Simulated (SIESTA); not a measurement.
## A series of single points on YN

System: YN (Fm-3m, 2 atoms in the cell).
Method: Kohn-Sham DFT of a periodic cell, PBEsol, PseudoDojo 0.4 standard, converted to PSML, no spin polarisation (SIESTA 5.4.2).

The 7 runs differ only in the geometry, by an even scaling of the cell at fixed fractional positions. The structure derives from an entry of the Crystallography Open Database.

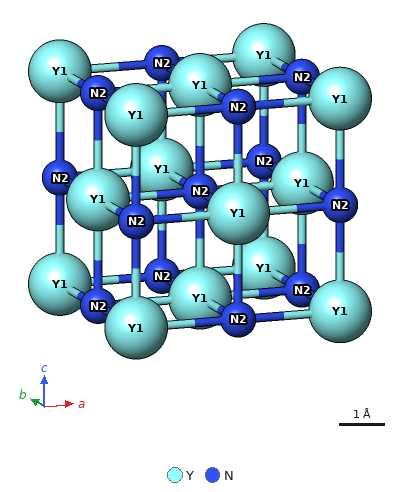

Figure 1. The structure of run 4 (ball-and-stick view of the cell 4 times as large as that of the calculation, set on its symmetry axes, seen slightly off an axis; atoms are numbered from 1 in the order of the input). An atom can appear more than once, as a periodic image.

### Input of run 4
```
SystemName                      YN
SystemLabel                     YN
NumberOfSpecies                 2
NumberOfAtoms                   2
%block ChemicalSpeciesLabel
  1  39 Y
  2   7 N
%endblock ChemicalSpeciesLabel

LatticeConstant                 1.0 Ang
%block LatticeVectors
     0.0000000000     2.4385000000     2.4385000000
     2.4385000000     0.0000000000     2.4385000000
     2.4385000000     2.4385000000     0.0000000000
%endblock LatticeVectors
AtomicCoordinatesFormat         Fractional
%block AtomicCoordinatesAndAtomicSpecies
     0.0000000000     0.0000000000     0.0000000000  1  Y
     0.5000000000     0.5000000000     0.5000000000  2  N
%endblock AtomicCoordinatesAndAtomicSpecies

%block kgrid.MonkhorstPack
    9   0   0  0.0
    0   9   0  0.0
    0   0   9  0.0
%endblock kgrid.MonkhorstPack
XC.Functional                   GGA
XC.Authors                      PBEsol
PAO.BasisSize                   DZP
PAO.EnergyShift                 0.003 Ry
Mesh.Cutoff                     800 Ry
OccupationFunction              FD
ElectronicTemperature           0.05 eV
MaxSCFIterations                120
SCF.MustConverge                false
SCF.Mixer.Method                Pulay
SCF.Mixer.Weight                0.25
SCF.Mixer.History               8
SCF.DM.Tolerance                5.0e-05
SCF.H.Tolerance                 1.0e-03 eV
WriteForces                     true
Charge.Mulliken                 end
%block PAO.Basis
  Y 5
  n=4 0 2
    3.677 0.000
  n=5 0 2
    9.410 0.000
  n=4 1 2
    4.308 0.000
  n=5 1 1
    9.410
  n=4 2 2
    8.311 0.000
%endblock PAO.Basis
```

Command:
```bash
siesta YN.fdf > YN.out 2>&1
```

Run 3 differs from it as follows:
```diff
-     0.0000000000     2.4385000000     2.4385000000
-     2.4385000000     0.0000000000     2.4385000000
-     2.4385000000     2.4385000000     0.0000000000
+     0.0000000000     2.4221337351     2.4221337351
+     2.4221337351     0.0000000000     2.4221337351
+     2.4221337351     2.4221337351     0.0000000000
```

### Results, with one run withheld

```csv
run,volume per atom (Å³),"free energy per atom, from the lowest run given (meV)",pressure (GPa),gap on the mesh (eV)
1,13.630,27.71,11.22,0.00
2,13.920,11.38,6.98,0.00
3,14.210,?,?,?
4,14.500,0.00,−0.43,0.00
5,14.790,3.65,−3.58,0.08
6,15.080,12.78,−6.44,0.12
7,15.370,26.80,−8.99,0.15
```

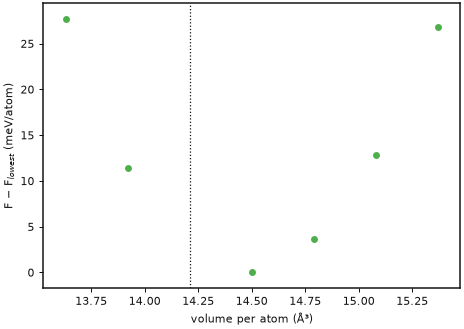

Figure 2. Free energy per atom of the runs given; the dotted line marks run 3.

What should run 3 give?

A cubic polynomial in V^(−2/3) (the Birch–Murnaghan form), fitted to the 6 runs given, misses them by at most 0.02 meV per atom. With x = V^(−2/3) − 0.16797 Å⁻², it reads F = 0.097637 − 574.97 x + 6.0024e+05 x² − 1.2349e+05 x³ (meV per atom). At run 3 it gives 2.37 meV per atom, and the run itself gives 2.27. The slope of the fit gives a pressure −dF/dV of 3.08 GPa there, and the run prints 3.09 GPa. The fit has its minimum at 14.464 Å³ per atom, where V d²F/dV² gives 168 GPa: the bulk modulus at this level, since symmetry fixes the shape and the positions. The gap on the mesh lies between 0.00 eV (run 1) and 0.15 eV (run 7); run 3 has 0.00 eV. These are gaps of this functional on this mesh, which can miss the band edges; they aren't the measured gap.

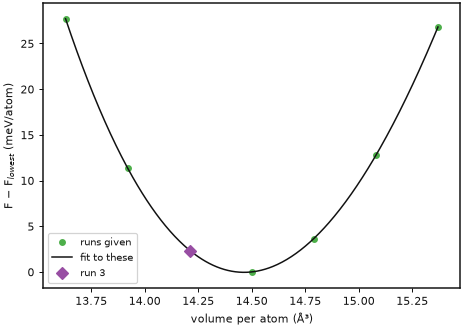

Figure 3. The fit and the withheld run.

### Some lines of the output (run 3)
```
[...]
outcell: Cell volume (Ang**3)        :     28.4200
stepf: Fermi-Dirac step function
siesta: Etot    =     -1389.491810
siesta: FreeEng =     -1389.491810
        iscf     Eharris(eV)        E_KS(eV)     FreeEng(eV)     dDmax    Ef(eV) dHmax(eV)
siesta: E_KS(eV) =            -1394.3191
siesta: E_KS - E_eggbox =     -1394.3191
siesta: Etot    =     -1394.319050
siesta: FreeEng =     -1394.319963
siesta:         Fermi =      -8.393730
siesta: Cell volume =         28.420018 Ang**3
    Orbital volume contribution        =           2.619447 eV
```

Notes: Points of doubt noted for this run: mulliken charges mean little with such far-reaching orbitals. With a small basis of atomic orbitals these values can differ much from converged plane-wave results.

Cost: 7 timed runs behind this (PBEsol single point; inputs of 2 atoms) took 1.9 to 2 min of wall time each (median 1.9 min), on one thread of AMD EPYC 7R43 (Zen 3). Launch command of the longest: `siesta < YN.fdf > YN.out 2>&1`. The hosts were shared with other jobs, which can slow a run.
